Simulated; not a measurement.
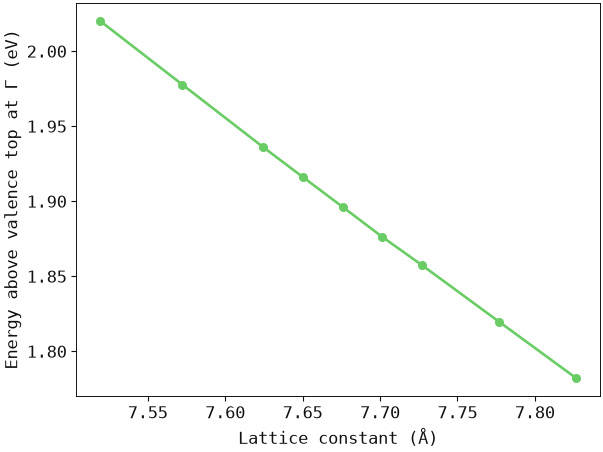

Lowest conduction level at Γ, counted from the valence-band top at X.

System: antifluorite-type K2Se, space group Fm-3m, 3 atoms in the primitive cell. The cell is scaled uniformly. Level of theory: LDA, built-in PAW set, no spin polarisation, no spin-orbit coupling, 6×6×6 k mesh, 420 eV cutoff.

Question: How does this level move from a = 7.519 Å to a = 7.827 Å?

Answer: Γ falls by 0.24 eV.

Question: What is the deformation potential dE/d ln V?

Answer: A straight line against ln V has a slope of −2.0 eV at Γ.

The values:
```csv
cell,Γ (eV),pressure (GPa)
a = 7.519 Å,2.02,−0.5
a = 7.572 Å,1.98,−0.9
a = 7.624 Å,1.94,−1.2
a = 7.650 Å,1.92,−1.3
a = 7.676 Å,1.90,−1.5
a = 7.702 Å,1.88,−1.6
a = 7.727 Å,1.86,−1.7
a = 7.777 Å,1.82,−2.0
a = 7.827 Å,1.78,−2.2
```

The PAW data sets were made with another functional. Spin-orbit coupling is left out, which matters for Se. LDA, GGA and most meta-GGA functionals understate gaps.

Cost: 9 timed runs behind this (inputs of 3 atoms) took 3.2 to 18 s of wall time each (median 3.7 s), on one thread of Arm Neoverse V1 or Arm Neoverse V2. The hosts were shared with other jobs. The program was a development build.
